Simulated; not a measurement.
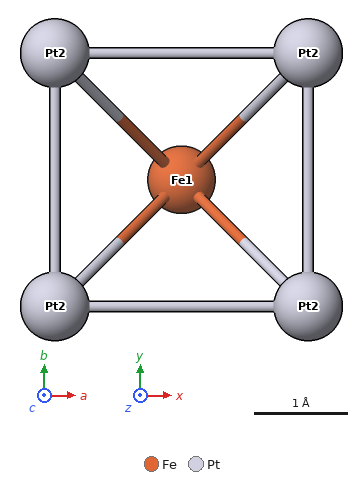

Energy scan for crystalline FePt (P4/mmm), in which the cell is strained in shear in the xy plane, with the atoms kept at their fractional coordinates. x, y and z are the Cartesian axes of the input. The picture shows the reference cell. The picture is a ball-and-stick view of the cell of the calculation, seen along the c axis.

Theory: DFT PBE, scalar-relativistic, plane waves, PAW. (plane-wave cutoff 420 eV; k-point mesh 22 × 22 × 16; occupations gaussian; smearing width 0.15 eV; collinear spin). Energies (free energies at the smearing named) are counted from the relaxed crystal.

Input
```yaml
crystal:
  lattice:
    - [2.7288184707, 0.0, 0.0]
    - [0.0, 2.7288184707, 0.0]
    - [0.0, 0.0, 3.7663822933]
  atoms:
    - { symbol: Fe, position: [0.5, 0.5, 0.5], spin: 3.28 }
    - { symbol: Pt, position: [0.0, 0.0, 0.0], spin: 0.42 }
basis:
  ecutwfc: 420
kpoints:
  mp_grid: { grid: [22, 22, 16] }
hamiltonian:
  xc: pbe
scf:
  occupations: { method: gaussian, width: 0.15 }
output:
  forces: true
  stress: true
  eigenvalues: true
  populations: true
magnetization:
  spin_polarized: true
```

Command:
```bash
dft run input.yaml --threads 1 --pin off --max-ram 2560MiB --backend cpu --events-out ev --progress --plain --runs-dir out
```

### Give the energy at each point (the strain: −0.100, −0.050, 0.000, 0.025, 0.075).

```tsv
engineering shear strain	ΔE (meV/atom)
−0.100	23.2
−0.050	5.7
0.000	0.0
0.025	1.4
0.075	13.0
```

The lowest computed point lies at the strain 0.00 (0.0 meV/atom). At the ends of the scan the energy is 23.2 meV/atom (−0.10) and 13.0 meV/atom (0.075). The distortion takes the space group from P4/mmm to Cmmm. At the strain −0.10 the cell of the drawing goes a 2.729 → 2.732 Å, b 2.729 → 2.732 Å, γ 90.0° → 95.7°.

As a plot:

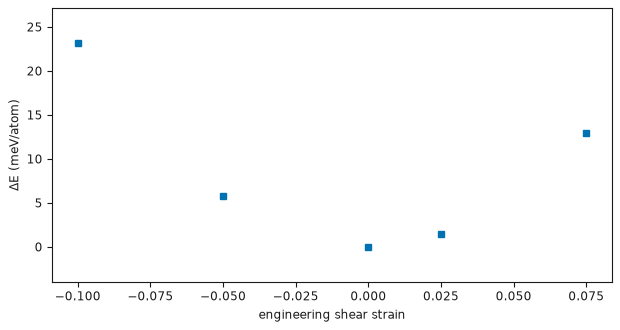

Timing: 5 of the runs behind this (PBE single point; inputs of 2 atoms) took 41 to 69 s of wall time each (median 67 s), on one thread of Intel Xeon 6975P-C (Granite Rapids). The hosts were shared, so the times are rough. The program was a development build.
